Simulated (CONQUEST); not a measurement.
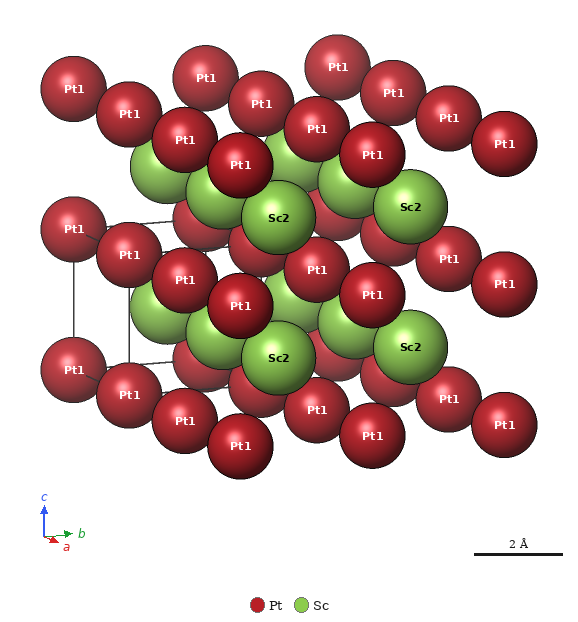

**Figure 1.** The structure as given in the input (spheres-only view of the cell of the calculation, repeated 3 × 2 × 2, seen slightly off an axis; atoms are numbered from 1 in the order of the input).

**Run report: ScPt, density-of-states run**

System: ScPt (2 atoms in the cell).
Method: Kohn-Sham DFT of a periodic cell, PBEsol, PseudoDojo NC PBEsol, no spin polarisation (CONQUEST 1.3).

The structure derives from an entry of the Crystallography Open Database.

### Log
```
Simulation cell dimensions:     6.1794 a0 x     6.1794 a0 x     6.1794 a0

      Atomic coordinates (a0)
         Atom         X         Y         Z  Species
            1    0.0000    0.0000    0.0000        1
            2    3.0897    3.0897    3.0897        2

         Monkhorst-Pack mesh:   8 x   8 x   8 gamma-centred
        This calculation includes non-local pseudopotentials,
         with a maximum core radius of      8.11966410

    Job title: ScPt
    Job to be run: static calculation

    Ground state search:
      Support functions represented with PAO basis
      1:1 PAO to SF mapping
      Non-spin-polarised electrons
      Solving for the K matrix using diagonalisation
      Using order  2 Methfessel-Paxton smearing

    Integration grid size:     32 x   32 x   32

    Integration grid spacing:  0.193 a0 x 0.193 a0 x 0.193 a0

    Number of species:  2
    --------------------------------------------------------
    |   #  mass (au)  Charge (e)  SF Rad (a0)  NSF  Label  |
    --------------------------------------------------------
    |   1    195.080      18.000        7.531   10  Pt     |
    |   2     44.960      11.000        8.497   10  Sc     |
    --------------------------------------------------------
          SCF tolerance:                 0.00000100
          SCF iterations:               100

    LibXC version:  6. 2. 2
    Using the GGA functional Perdew, Burke & Ernzerhof SOL
    Using the GGA functional Perdew, Burke & Ernzerhof SOL

           radial cut-off to be used is taken to be max PAO cut-off radius for this species:    7.206328

           greatest ang. mom. for making density from PAOs:  2

           radial cut-off to be used is taken to be max PAO cut-off radius for this species:    8.119664

           greatest ang. mom. for making density from PAOs:  2
    Minimum blocs/proc is      512. Maximum blocs/proc is      512
    set_atom_dens: In set_atomic_density, electrons :      29.000000000000
 matrix_size & matrix_size_padH =           20          20

    Screened ion int: energy:    -137.173995504428 Ha

    new_SC_potl: Starting.  Tolerance:  0.10000E-05

    PulayMixSC: Starting Pulay mixing, A_up =  0.500 A_dn =  0.500
    PulayMixSC: Spin non-polarised calculation.
          Harris-Foulkes Energy            :      -178.872801389227249 Ha
          GroundState Energy (kT --> 0)    :      -178.872828984928105 Ha
          Free Energy (E-TS)               :      -178.872838183495077 Ha
          DFT Total Energy                 :      -178.861158355042249 Ha
          Total number of electrons        :        29.000000000000366
    PulayMixSC: Pulay iteration     1 residual:              0.16255E-02
          Harris-Foulkes Energy            :      -178.875458288362665 Ha
          GroundState Energy (kT --> 0)    :      -178.875514946988346 Ha
          Free Energy (E-TS)               :      -178.875533833196897 Ha
          DFT Total Energy                 :      -178.854114684490185 Ha
          Total number of electrons        :        29.000007721438859
    PulayMixSC: Pulay iteration     2 residual:              0.16549E-02
          Harris-Foulkes Energy            :      -178.870648849616202 Ha
          GroundState Energy (kT --> 0)    :      -178.870675128813815 Ha
          Free Energy (E-TS)               :      -178.870683888546324 Ha
          DFT Total Energy                 :      -178.870417861191669 Ha
          Total number of electrons        :        29.000009337514392
    PulayMixSC: Pulay iteration     3 residual:              0.41687E-03
          Harris-Foulkes Energy            :      -178.870596465914076 Ha
          GroundState Energy (kT --> 0)    :      -178.870630425576167 Ha
          Free Energy (E-TS)               :      -178.870641745463530 Ha
          DFT Total Energy                 :      -178.870549387591410 Ha
          Total number of electrons        :        29.000015550265992
    PulayMixSC: Pulay iteration     4 residual:              0.77187E-04
          Harris-Foulkes Energy            :      -178.870586164285612 Ha
          GroundState Energy (kT --> 0)    :      -178.870620622715052 Ha
          Free Energy (E-TS)               :      -178.870632108858217 Ha
          DFT Total Energy                 :      -178.870585478437619 Ha
          Total number of electrons        :        29.000014919988455
    PulayMixSC: Pulay iteration     5 residual:              0.12831E-04
          Harris-Foulkes Energy            :      -178.870585831737259 Ha
          GroundState Energy (kT --> 0)    :      -178.870620199067105 Ha
          Free Energy (E-TS)               :      -178.870631654843748 Ha
          DFT Total Energy                 :      -178.870585806878580 Ha
          Total number of electrons        :        29.000014772910212
    PulayMixSC: Pulay iteration     6 residual:              0.42333E-05
          Harris-Foulkes Energy            :      -178.870586116692039 Ha
          GroundState Energy (kT --> 0)    :      -178.870620384083509 Ha
          Free Energy (E-TS)               :      -178.870631806547351 Ha
          DFT Total Energy                 :      -178.870586116668278 Ha
          Total number of electrons        :        29.000012856548775
    PulayMixSC: Pulay iteration     7 residual:              0.91964E-06
    PulayMixSC: Reached SCF tolerance of  0.91964E-06 after      7 iterations
      | Number of electrons      =        29.000013
      |* band energy as 2Tr[K.H] =       -35.320263757742410 Ha
      |  screened ion-ion energy =      -137.173995504428149 Ha
      |  Ha correction           =        -0.005839965642107 Ha
      |  XC correction           =        -6.370484266687054 Ha
      | GS Energy with kT -> 0   =      -178.870620384083509 Ha
      | Free Energy as E-TS      =      -178.870631806547351 Ha
      |* Harris-Foulkes energy   =      -178.870586116692039 Ha
      |* DFT total energy        =      -178.870586116668278 Ha
      |  estimated accuracy      =        -0.000000000023761 Ha
    get_E_and_F: Change in energy during last step of electronic optimisation: -0.28495E-06

    BIBLIOGRAPHY: Please consider citing the following references in the conquest.bib file

    CONQUEST:         Bowler2002pt, Miyazaki2004, Nakata2020
    Basis:            Bowler2019
    DM:               Bowler:2006xr
    Pseudopotentials: Hamann2013, Bowler2019
    XC references from LibXC:
```

### File coords.dat
```
    6.1794044275     0.0000000000     0.0000000000
    0.0000000000     6.1794044275     0.0000000000
    0.0000000000     0.0000000000     6.1794044275
2
  0.0000000000   0.0000000000   0.0000000000 1 T T T
  3.0897022138   3.0897022138   3.0897022138 2 T T T
```

### File PostProcessCQ.log
```
CONQUEST charge density conversion and STM image simulation

D. R. Bowler (UCL) and A. Nakata (NIMS)

  Creating projected density of states (pDOS); also generating DOS

  Calculating density of states (DOS)
    Reading k-points from eigenvalues file, not setting from input file
    Fermi level:     -0.16092 Ha   (=    -4.379 eV)
  Reading bands between   -0.100E+13Ha and    0.100E+13Ha
  Bands     1 to    20 were written out by CONQUEST
  DOS lower limit set by user:     -0.76090 Ha
  DOS upper limit set by user:      0.23910 Ha
  Sigma set by user:     0.002000 Ha
  Dividing DOS into   301 bins of width     0.003387 Ha
 iDOS_low is    8.0000000000000000
  DOS between      -0.769 Ha and Ef integrates to       13.001 electrons
  DOS between      -0.769 Ha and       0.247 Ha integrates to       23.923 electrons

  Calculating projected density of states (DOS)
    Resolving in l
    Producing pDOS for all atoms in cell
  Opening block file: hilbert_make_blk.dat
  Original run on        1 processors
  Results of integrating pDOS between      -0.769 and       0.247 Ha (electrons per atom).
       Atom       Total        l=0        l=1        l=2
          1      10.326      1.295      0.007      9.024
          2       2.674      0.854      0.046      1.775
  Integrated pDOS:      13.001 electrons
```

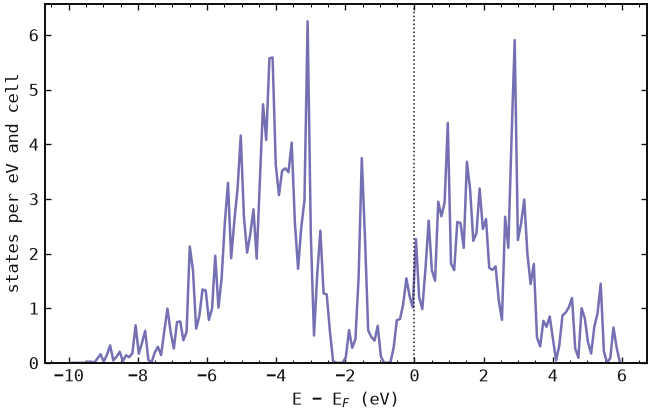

**Figure 2.** Density of states from the levels on the mesh of the run, whose fine structure reflects that mesh, with energies from the Fermi level of the run. At the top of the window the curve may fall because the computed bands end.

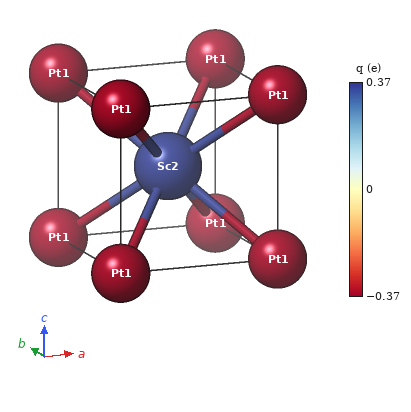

**Figure 3.** Mulliken charges, as the colour of each atom (ball-and-stick view of the cell of the calculation, seen slightly off an axis; atoms are numbered from 1 in the order of the input). By element: Pt −0.35 and Sc +0.35 e.

This output came from the following input.

### Input
```
IO.Title ScPt
IO.Coordinates coords.dat
IO.FractionalAtomicCoords F
IO.Iprint 2
IO.Iprint_init 1
General.NumberOfSpecies 2
General.PseudopotentialType hamann
AtomMove.TypeOfRun static
AtomMove.FullStress T
Grid.GridCutoff 100
DM.SolutionMethod diagon
Diag.MPMesh T
Diag.GammaCentred T
Diag.MPMeshX 8
Diag.MPMeshY 8
Diag.MPMeshZ 8
Diag.kT 0.00367493
minE.SCTolerance 1e-6
Diag.SmearingType 1
Diag.MPOrder 2
SC.MaxIters 100
IO.AtomChargeOutput T
SC.MaxPulay 3
IO.writeDOS T
IO.write_proj_DOS T
%block ChemicalSpeciesLabel
1 195.080 Pt
2 44.960 Sc
%endblock
```

Run as:
```bash
Conquest, then PostProcessCQ with the Process lines added to Conquest_input
```

### Results in brief

```json
{"quantity": "outcome", "value": "converged"}
{"quantity": "space group (tolerance 0.01 Å)", "value": "Pm-3m (221)"}
{"quantity": "electrons treated", "value": "29"}
{"quantity": "free energy", "value": "−4867.3179 eV"}
{"quantity": "Fermi energy of the self-consistent step", "value": "−4.379 eV"}
{"quantity": "gap on the k-point mesh", "value": "none (metallic)"}
{"quantity": "hardware", "value": "1 thread of AMD EPYC (Zen 5), 24 GiB of memory available, shared host"}
{"quantity": "wall time", "value": "19 s"}
{"quantity": "peak memory", "value": "0.22 GiB"}
```

### Remarks

Settings noted for this run: SC.MaxPulay set to 3. Points of doubt noted for this run: small atomic basis. Spin–orbit coupling is left out, which matters for Pt.
